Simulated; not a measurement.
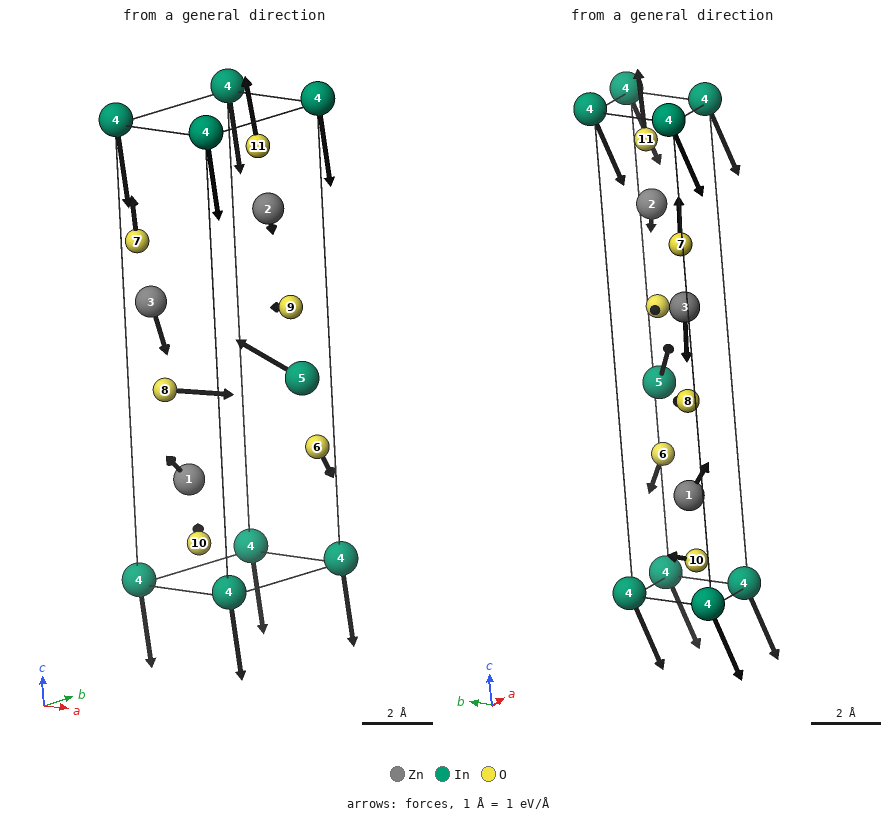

We look at a spheres-only model of the crystal from two general directions. The cell (the run's own, in a reduced setting) is outlined; an atom on or near a face, edge or corner is repeated at each equivalent position. The arrows are the computed forces on the atoms.

System: Zn₃In₂O₆. All computed values are from the program, DFT PBE, scalar-relativistic, plane waves, PAW. Settings: plane-wave cutoff 420 eV, k-points about 0.18 Å⁻¹ apart, Gaussian smearing of 0.05 eV, no spin polarisation.

> Would an optimiser stop at this geometry?

No. The atoms still feel forces of up to about 2.1 eV/Å, far above a usual threshold of 0.01 to 0.03 eV/Å.

It derives from a structure listed in the Materials Project. The cell was then strained or its atoms displaced on purpose. A calculation with the program used it as input.

Timing: the PBE single point behind this (11 atoms in its input) took 1.8 min of wall time on 2 threads of AMD EPYC 9R45 (Zen 5), with a peak memory of 4.4 GiB. The host was shared, so the time is rough. The program was a development build.
